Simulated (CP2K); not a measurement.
# A series of single points on InP

System: InP (2 atoms in the cell).
Method: Kohn-Sham DFT of a periodic cell, PBE, GTH-PBE with UZH-TZVP basis, no spin polarisation (CP2K 2026.2).

The 6 runs differ only in the geometry, by an even scaling of the cell at fixed fractional positions. The structure derives from an entry of the Crystallography Open Database.

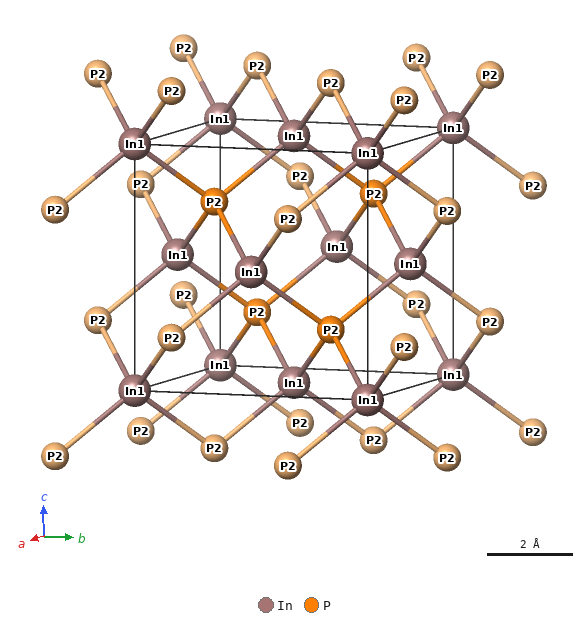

Figure 1. The structure of run 4 (ball-and-stick view of the cell 4 times as large as that of the calculation, set on its symmetry axes, seen slightly off an axis; neighbours outside the cell are drawn fainter; atoms are numbered from 1 in the order of the input).

### Input of run 4
```
&GLOBAL
  PROJECT inp_eos
  RUN_TYPE ENERGY_FORCE
  PRINT_LEVEL LOW
&END GLOBAL
&FORCE_EVAL
  METHOD QS
  STRESS_TENSOR ANALYTICAL
  &DFT
    BASIS_SET_FILE_NAME BASIS_MOLOPT_UZH
    POTENTIAL_FILE_NAME POTENTIAL_UZH
    WFN_RESTART_FILE_NAME previous-RESTART.kp
    &MGRID
      CUTOFF 450
      REL_CUTOFF 60
      NGRIDS 4
    &END MGRID
    &QS
      METHOD GPW
      EPS_DEFAULT 1.0E-10
    &END QS
    &KPOINTS
      SCHEME MONKHORST-PACK 8 8 8
      GAMMA_CENTERED T
      SYMMETRY T
      SYMMETRY_BACKEND SPGLIB
    &END KPOINTS
    &SCF
      SCF_GUESS RESTART
      EPS_SCF 1.0E-6
      MAX_SCF 100
      ADDED_MOS 10
      CHOLESKY OFF
      EPS_EIGVAL 1.0E-7
      &DIAGONALIZATION ON
        ALGORITHM STANDARD
      &END DIAGONALIZATION
      &MIXING ON
        METHOD BROYDEN_MIXING
        ALPHA 0.4
        BETA 1.5
        NBUFFER 8
      &END MIXING
      &SMEAR ON
        METHOD FERMI_DIRAC
        ELECTRONIC_TEMPERATURE 580.23
      &END SMEAR
    &END SCF
    &XC
      &XC_FUNCTIONAL
        &GGA_X_PBE
        &END GGA_X_PBE
        &GGA_C_PBE
        &END GGA_C_PBE
      &END XC_FUNCTIONAL
    &END XC
    &PRINT
      &KPOINTS ON
      &END KPOINTS
      &MULLIKEN ON
        &EACH
          QS_SCF 0
          GEO_OPT 0
          CELL_OPT 0
          MD 0
        &END EACH
        ADD_LAST NUMERIC
      &END MULLIKEN
      &MO ON
        ENERGIES T
        OCCUPATION_NUMBERS T
        &EACH
          QS_SCF 0
          GEO_OPT 0
          CELL_OPT 0
          MD 0
        &END EACH
        ADD_LAST NUMERIC
      &END MO
    &END PRINT
  &END DFT
  &SUBSYS
    &CELL
      A 4.1717996897 0.0000000000 0.0000000000
      B 2.0858998449 3.6128845108 0.0000000000
      C 2.0858998449 1.2042948369 3.4062601830
      PERIODIC XYZ
    &END CELL
    &COORD
      In  0.0000000000 0.0000000000 0.0000000000
      P   6.2576995346 3.6128845108 2.5546951372
    &END COORD
    &KIND In
      BASIS_SET TZVP-MOLOPT-PBE-GTH-q13
      POTENTIAL GTH-PBE-q13
    &END KIND
    &KIND P
      BASIS_SET TZVP-MOLOPT-PBE-GTH-q5
      POTENTIAL GTH-PBE-q5
    &END KIND
    &PRINT
      &ATOMIC_COORDINATES ON
      &END ATOMIC_COORDINATES
      &CELL ON
      &END CELL
    &END PRINT
  &END SUBSYS
  &PRINT
    &FORCES ON
    &END FORCES
    &STRESS_TENSOR ON
    &END STRESS_TENSOR
  &END PRINT
&END FORCE_EVAL
```

Command:
```bash
OMP_NUM_THREADS=1 cp2k.psmp -i inp_eos.inp -o inp_eos.out
```

Lattice vectors (Å) and fractional positions of run 4:
```
   4.171800    0.000000    0.000000
   2.085900    3.612885    0.000000
   2.085900    1.204295    3.406260
In  0.000000  0.000000  0.000000
P   0.750000  0.750000  0.750000
```

Run 5 differs from it as follows:
```diff
-      A 4.1717996897 0.0000000000 0.0000000000
-      B 2.0858998449 3.6128845108 0.0000000000
-      C 2.0858998449 1.2042948369 3.4062601830
+      A 4.1988900572 0.0000000000 0.0000000000
+      B 2.0994450286 3.6363454572 0.0000000000
+      C 2.0994450286 1.2121151524 3.4283793754
-      P   6.2576995346 3.6128845108 2.5546951372
+      P   6.2983350858 3.6363454572 2.5712845315
```

### Results, with one run withheld

| run | volume per atom (Å³) | free energy per atom, from the lowest run given (meV) | pressure (GPa) | gap on the mesh (eV) |
| --- | --- | --- | --- | --- |
| 1 | 23.657 | 78.07 | 9.34 | 1.03 |
| 2 | 24.160 | 51.95 | 7.33 | 0.91 |
| 3 | 24.663 | 31.83 | 5.52 | 0.80 |
| 4 | 25.670 | 7.19 | 2.43 | 0.58 |
| 5 | 26.173 | ? | ? | ? |
| 6 | 26.677 | 0.00 | −0.05 | 0.37 |

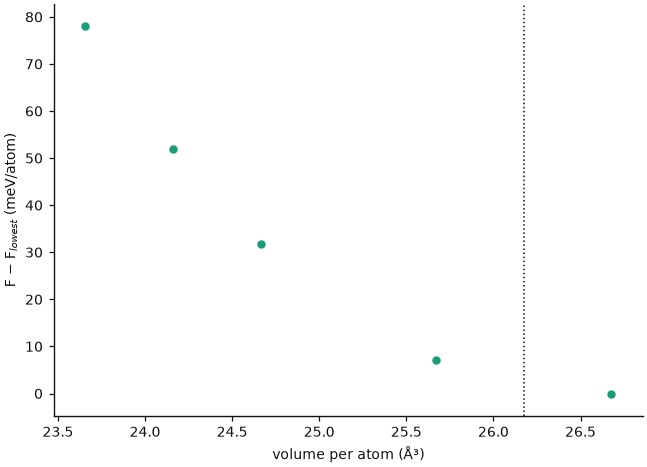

Figure 2. Free energy per atom of the runs given; the dotted line marks run 5.

What should run 5 give?

A cubic polynomial in V^(−2/3) (the Birch–Murnaghan form), fitted to the 5 runs given, misses them by under 0.01 meV per atom. With x = V^(−2/3) − 0.11719 Å⁻², it reads F = 23.475 + 9251.1 x + 9.2408e+05 x² + 2.5126e+06 x³ (meV per atom). At run 5 it gives 1.64 meV per atom, and the run itself gives 1.64. The slope of the fit gives a pressure −dF/dV of 1.12 GPa there, and the run prints 1.12 GPa. The fit has its minimum at 26.651 Å³ per atom, where V d²F/dV² gives 59.4 GPa: the bulk modulus at this level, since symmetry fixes the shape and the positions. The gap on the mesh goes, without turning, from 1.03 eV in run 1 to 0.37 eV in run 6; run 5 has 0.48 eV. These are gaps of this functional on this mesh, which can miss the band edges; they aren't the measured gap.

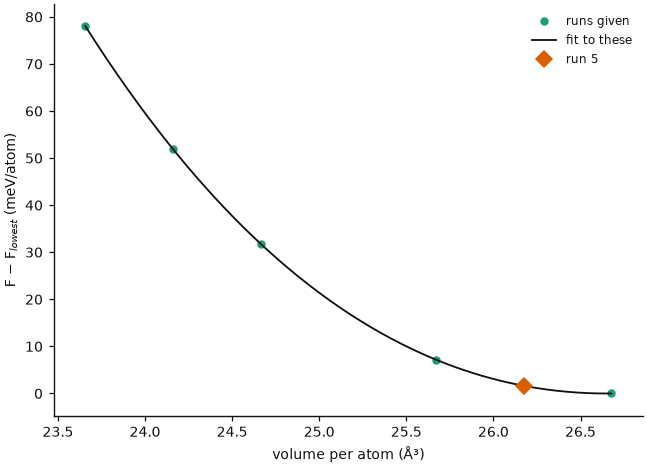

Figure 3. The fit and the withheld run.

### Some lines of the output (run 5)
```
[...]
 CELL_REF| Volume [angstrom^3]:                                        52.346604
                        Smear method:                                FERMI_DIRAC
  Step     Update method      Time    Convergence         Total energy    Change
  Fermi energy:                                                 0.17168094297974
  Total energy:                                               -62.92783096079965
  Total energy (extrapolated to T->0):                        -62.92783025242723
 MO| E(Fermi):            0.171681 a.u.          4.671676 eV
 MO| Band gap:            0.153180 a.u.          4.168228 eV
 MO| Band gap:            0.145937 a.u.          3.971159 eV
 MO| Band gap:            0.155071 a.u.          4.219684 eV
 MO| Band gap:            0.156189 a.u.          4.250126 eV
 MO| Band gap:            0.181202 a.u.          4.930770 eV
 MO| Band gap:            0.195901 a.u.          5.330740 eV
 MO| Band gap:            0.194172 a.u.          5.283694 eV
```

Cost: 6 timed runs behind this (PBE single point; inputs of 2 atoms) took 46 to 54 s of wall time each (median 48 s), on one thread of Arm Neoverse V1. The hosts were shared with other jobs, which can slow a run.
